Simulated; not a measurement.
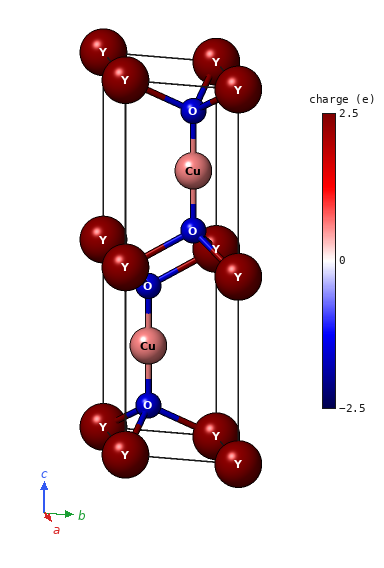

Shown here is a ball-and-stick view of the crystal, taken slightly off an axis. The lines enclose the simulation cell; boundary atoms appear with their images. The atoms of this YCuO$_{2}$ cell are coloured by their Bader charge.

Computational set-up: DFT, PAW plane waves, r2SCAN0, 500 eV cutoff, k-grid 6×6×2, Fermi-Dirac smearing of 0.1 eV, no spin polarisation.

**Which way does the charge move?**

Most positive: Y; most negative: O. Charges: about Y +2.3 e; Cu +0.6 e; O -1.4 e.

Provenance: an entry, possibly a prediction, of the Crystallography Open Database, scaled to 103.2 % of the listed volume; not relaxed. An electronic-structure calculation with the program was run on it.

At this level of theory the cell isn't at rest (stretched, at -6 GPa), so its distances can differ from those at equilibrium, the more so the softer the solid.

The run behind this (8 atoms in its input) took 7.3 min on 2 threads of Arm Neoverse V1, with a peak memory of 3.8 GiB. The host was shared with other jobs. The program was a development build.
